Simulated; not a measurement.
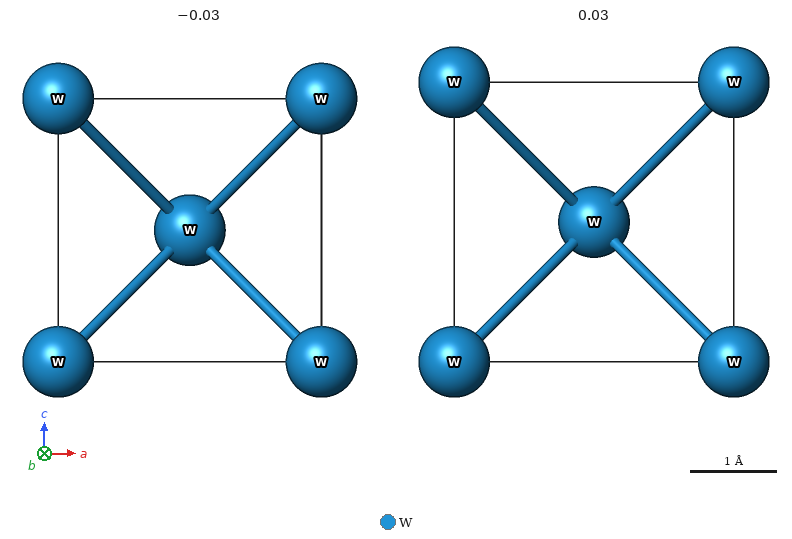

A crystal of W (set up in Im-3m), under equal strain along all axes (cell held, atoms fixed by symmetry), with energies (extrapolated to zero smearing) counted from the relaxed crystal, which is the row at zero. The picture shows the first and the last member. A ball-and-stick model of the cell of the calculation, seen along the b axis.

Computed with an electronic-structure code: DFT r2SCAN, scalar-relativistic, plane waves, PAW. Settings: plane-wave cutoff 500 eV; k-point mesh 16 × 16 × 16; occupations gaussian; smearing width 0.1 eV; no spin polarisation.

```tsv
strain	energy (meV/atom)	a (Å)
−0.03	142.35	3.073
−0.02	?	?
−0.01	15.13	3.137
0.0	0.00	3.168
0.01	13.21	3.200
0.02	52.32	3.232
0.03	115.08	3.263
```

> Fill in the missing row.

A parabola through three neighbouring rows (−0.03, −0.01, 0.0) gives, with Lagrange weights, (0.3333)(142.35) + (1.0000)(15.13) + (−0.3333)(0.00) = 62.58 meV/atom. The calculation gives 61.59 meV/atom (a = 3.105 Å). The estimate is 0.99 meV/atom too high. From the first member to the last: W–W 3.073 → 3.263 Å, W–W 2.662 → 2.826 Å.

The whole series:

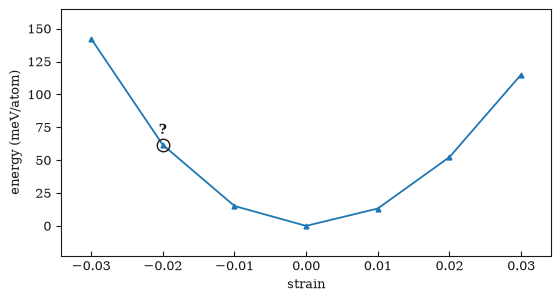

Whether another phase lies lower wasn't checked.

Run times: 7 of the runs behind this (r2SCAN single point; inputs of 2 atoms) needed 8.4 to 21 s of wall time each (median 17 s), on one thread of Arm Neoverse V2 or Intel Xeon at 2.5 GHz (Skylake/Cascade Lake). The hosts were shared, so the times are rough. The program was a development build.
